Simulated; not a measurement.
## Electronic structure of Li$_{2}$O in real space

```cif
data_structure
_symmetry_space_group_name_H-M 'P 1'
_symmetry_Int_Tables_number 1
_cell_length_a 3.0979
_cell_length_b 3.0979
_cell_length_c 4.3812
_cell_angle_alpha 90.000
_cell_angle_beta 90.000
_cell_angle_gamma 90.000
_cell_volume 42.05
loop_
_atom_site_label
_atom_site_type_symbol
_atom_site_fract_x
_atom_site_fract_y
_atom_site_fract_z
_atom_site_occupancy
Li1 Li 0.50000 0.00000 0.22917 1
Li2 Li 0.00000 0.50000 0.72917 1
Li3 Li 0.50000 0.00000 0.72917 1
Li4 Li 0.00000 0.50000 0.22917 1
O1 O 0.50000 0.50000 0.51807 1
O2 O 0.00000 0.00000 0.01807 1
```

Space group I4mm; changed on purpose from its base cell (mode 4 frozen in at -0.094 Å, equal normal strain along x, y and z -0.0250); not relaxed (largest force 1.4 eV/Å); computed pressure about 11 GPa in this cell.

All numbers below come from DFT LDA, scalar-relativistic, plane waves, PAW.

In a PAW calculation such maps are meaningful between the atoms, not at the nuclei.

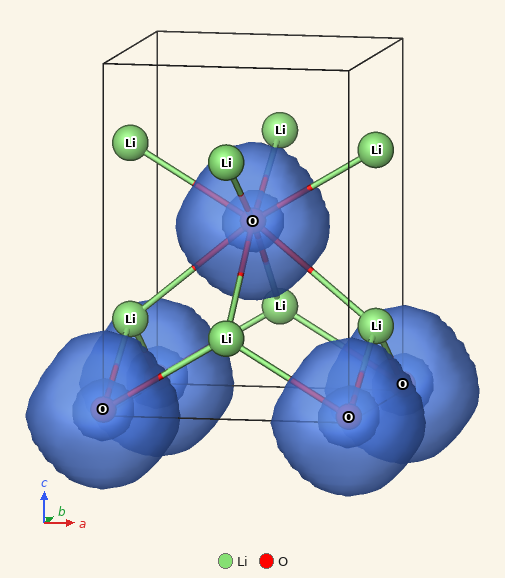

Figure 1. Isosurface of the electron localisation function at 0.7 (blue), seen slightly off an axis. Only the valence region is drawn (cores and ρ < 0.01 e/Å³ removed). Sticks mark near contacts.

### What do the ELF domains correspond to?

The surface consists of two regions wrapped around O (the valence shell of each), counted in one cell of 6 atoms. Regions shared between cells count once. Along the contacts the grid gives the following. Li–O (1.80 Å): the ELF peaks at about 0.85 in the valence shell of O, 0.7 Å from its nucleus, and falls to about 0.10 next to Li; an ionic contact with no shared pair. Li–O (2.00 Å): the ELF peaks at about 0.85 in the valence shell of O, 0.6 Å from its nucleus, and falls to about 0.05 next to Li; an ionic contact with no shared pair.

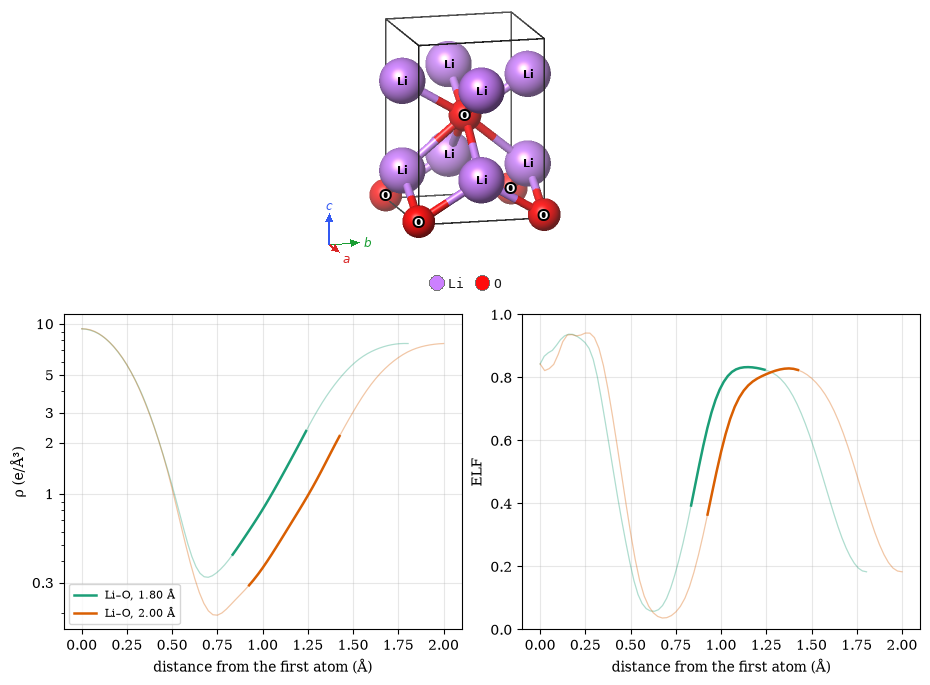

Figure 2. Valence charge density (pseudo) and electron localisation function along straight lines between neighbouring atoms. Thin, pale parts lie inside the atomic spheres. The structure is drawn too.

### What can be read from the curves?

Li–O (1.80 Å): the density is about 0.56 e/Å³ at the midpoint; the ELF peaks at about 0.85 in the valence shell of O, 0.7 Å from its nucleus, and falls to about 0.10 next to Li: a largely ionic contact.
Li–O (2.00 Å): ρ is about 0.37 e/Å³ halfway; the ELF peaks at about 0.85 in the valence shell of O, 0.6 Å from its nucleus, and falls to about 0.05 next to Li: a closed-shell, largely ionic contact.

### Does the calculation make it a metal, or give it a gap?

It is gapped, with a Kohn–Sham gap of 5.0 eV on the k-point mesh, an upper bound to the gap of this method.

Time and hardware: the LDA single point behind this (3 atoms in its input) took 6 s on one thread of Arm Neoverse N1, with a peak memory of 0.31 GiB. Launch command: `dft run input.yaml --threads 1 --pin off --max-ram 2048MiB --backend cpu --events-out ev --progress --plain --runs-dir out`. The host was shared, and the program was a development build.
